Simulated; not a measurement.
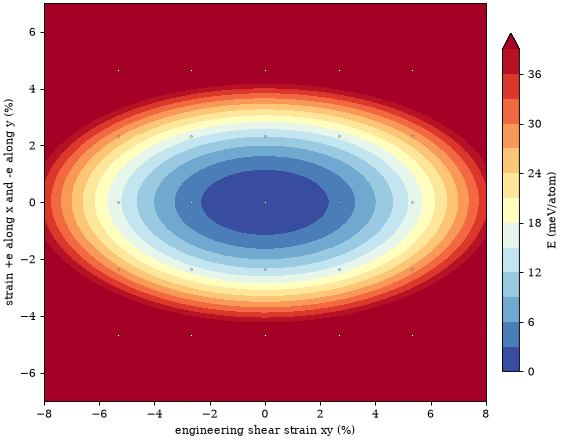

Si (P6_3/mmc, No. 194; 4 atoms in the cell). The energy is mapped over two homogeneous strains (x along [1 0 0], y along [1 2 0], z along [0 0 1] of the conventional cell). First axis: engineering shear strain xy. Second axis: strain +e along x and -e along y. Nothing is relaxed (fractional coordinates fixed). Grid: 7 × 7 points; 28 points were computed and 21 follow by symmetry. Points are written as (first, second). All energies are given in meV/atom relative to the lowest grid point. The band gap closes in part of the range. These are results of DFT LDA, scalar-relativistic, plane waves, PAW, not measurements. Settings: cutoff 420 eV, k-mesh 12×12×6 in the order of the run's cell vectors, gaussian smearing 0.03 eV, no spin polarisation.

Drawn: filled contours, dots at the grid points, one colour for all values above the top of the scale. Between grid points the surface is interpolated.

### Where is the minimum, and how stiff is the crystal against these two strains (in GPa)?

The interpolated minimum is at 0.0 % and 0.0 %. Divided by the cell volume of 78.7 Å³, the second derivatives of the energy there are about 90 GPa along the first strain and 360 GPa along the second, with a cross term of about 0 GPa (clamped ions). Round the minimum the two coordinates are nearly uncoupled.

PAW datasets: the set soft_1.

The run behind this (4 atoms in its input) took 6.3 min on 2 threads of Arm Neoverse N1. Launch command: `dft run input.yaml --threads 2 --pin off --max-ram 4096MiB --backend cpu --events-out ev --progress --plain --runs-dir out`. The host was shared with other jobs. The program was a development build.
